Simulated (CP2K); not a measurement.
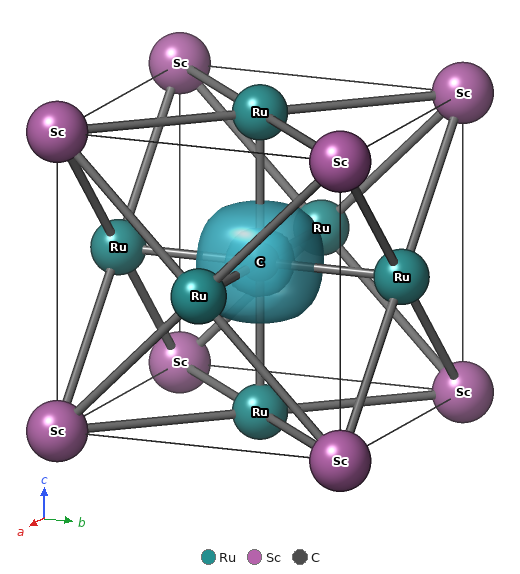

Figure 1: ScRu3C. Isosurface of the electron localisation function at 0.6 (cyan), seen slightly off an axis. Core shells and regions of very low density are left out. Sticks mark near contacts.

Space group Pm-3m; a structure from a database of computed crystals, not necessarily the ambient phase; computed pressure about −10 GPa in this cell.

The calculation used Kohn-Sham DFT of a periodic cell, LDA, GTH-PADE with UZH-TZVP basis in CP2K 2026.2.

Input

```
&GLOBAL
  PROJECT scru3c_charges
  RUN_TYPE ENERGY_FORCE
  PRINT_LEVEL LOW
&END GLOBAL
&FORCE_EVAL
  METHOD QS
  STRESS_TENSOR ANALYTICAL
  &DFT
    BASIS_SET_FILE_NAME BASIS_MOLOPT_UZH
    POTENTIAL_FILE_NAME GTH_POTENTIALS
    &MGRID
      CUTOFF 450
      REL_CUTOFF 60
      NGRIDS 5
    &END MGRID
    &QS
      METHOD GPW
      EPS_DEFAULT 1.0E-10
    &END QS
    &KPOINTS
      SCHEME MONKHORST-PACK 7 7 7
      GAMMA_CENTERED T
      SYMMETRY T
      SYMMETRY_BACKEND SPGLIB
    &END KPOINTS
    &SCF
      SCF_GUESS ATOMIC
      EPS_SCF 1.0E-6
      MAX_SCF 100
      ADDED_MOS 28
      CHOLESKY OFF
      EPS_EIGVAL 1.0E-7
      &DIAGONALIZATION ON
        ALGORITHM STANDARD
      &END DIAGONALIZATION
      &MIXING ON
        METHOD BROYDEN_MIXING
        ALPHA 0.4
        BETA 1.5
        NBUFFER 8
      &END MIXING
      &SMEAR ON
        METHOD GAUSSIAN
        SIGMA [eV] 0.01
      &END SMEAR
    &END SCF
    &XC
      &XC_FUNCTIONAL
        &LDA_X
        &END LDA_X
        &LDA_C_PW
        &END LDA_C_PW
      &END XC_FUNCTIONAL
    &END XC
    &PRINT
      &KPOINTS ON
      &END KPOINTS
      &MULLIKEN ON
      &END MULLIKEN
      &MO ON
        ENERGIES T
        OCCUPATION_NUMBERS T
        &EACH
          QS_SCF 0
        &END EACH
        ADD_LAST NUMERIC
      &END MO
      &LOWDIN ON
      &END LOWDIN
      &HIRSHFELD ON
        SHAPE_FUNCTION GAUSSIAN
      &END HIRSHFELD
      &VORONOI ON
        VORONOI_RADII COVALENT
      &END VORONOI
      &E_DENSITY_CUBE ON
        STRIDE 1
      &END E_DENSITY_CUBE
      &V_HARTREE_CUBE ON
        STRIDE 1
      &END V_HARTREE_CUBE
      &ELF_CUBE ON
        STRIDE 1
      &END ELF_CUBE
    &END PRINT
  &END DFT
  &SUBSYS
    &CELL
      ABC 4.0613066200 4.0613066200 4.0613066200
      ALPHA_BETA_GAMMA 90.0000000000 90.0000000000 90.0000000000
      PERIODIC XYZ
    &END CELL
    &COORD
      Ru  2.0306533100 2.0306533100 0.0000000000
      Ru  2.0306533100 0.0000000000 2.0306533100
      Ru  0.0000000000 2.0306533100 2.0306533100
      Sc  0.0000000000 0.0000000000 0.0000000000
      C   2.0306533100 2.0306533100 2.0306533100
    &END COORD
    &KIND Ru
      BASIS_SET TZVP-MOLOPT-PBE-GTH-q16
      POTENTIAL GTH-PADE-q16
    &END KIND
    &KIND Sc
      BASIS_SET TZVP-MOLOPT-PBE-GTH-q11
      POTENTIAL GTH-PADE-q11
    &END KIND
    &KIND C
      BASIS_SET TZVP-MOLOPT-PBE-GTH-q4
      POTENTIAL GTH-PADE-q4
    &END KIND
    &PRINT
      &ATOMIC_COORDINATES ON
      &END ATOMIC_COORDINATES
      &CELL ON
      &END CELL
    &END PRINT
  &END SUBSYS
  &PRINT
    &FORCES ON
    &END FORCES
    &STRESS_TENSOR ON
    &END STRESS_TENSOR
  &END PRINT
&END FORCE_EVAL
```

Command:

```sh
OMP_NUM_THREADS=1 cp2k.psmp -i scru3c_charges.inp -o scru3c_charges.out
```

Below, planes, directions and counts refer to the conventional cell (a = 4.06 Å, b = 4.06 Å, c = 4.06 Å, α = 90.00°, β = 90.00°, γ = 90.00°).

Q: Identify the bonds, lone pairs and shells in this picture.

A: At this value the surface marks out one region wrapped around C (its valence shell), counted in one cell of 5 atoms. Any copies at cell faces, edges or corners count once. Along the contacts the grid gives the following. Ru–C (2.03 Å): the ELF peaks at about 0.75 in the valence shell of C, 0.6 Å from its nucleus, and drops to about 0.25 between the two atoms. Sc–Ru (2.87 Å): the ELF is about 0.30 at the midpoint: no localised pair shows between them.

Time and hardware: the CP2K run behind this (5 atoms in its input) took 2 min of wall time on one thread of Arm Neoverse V2. The host was shared with other jobs.
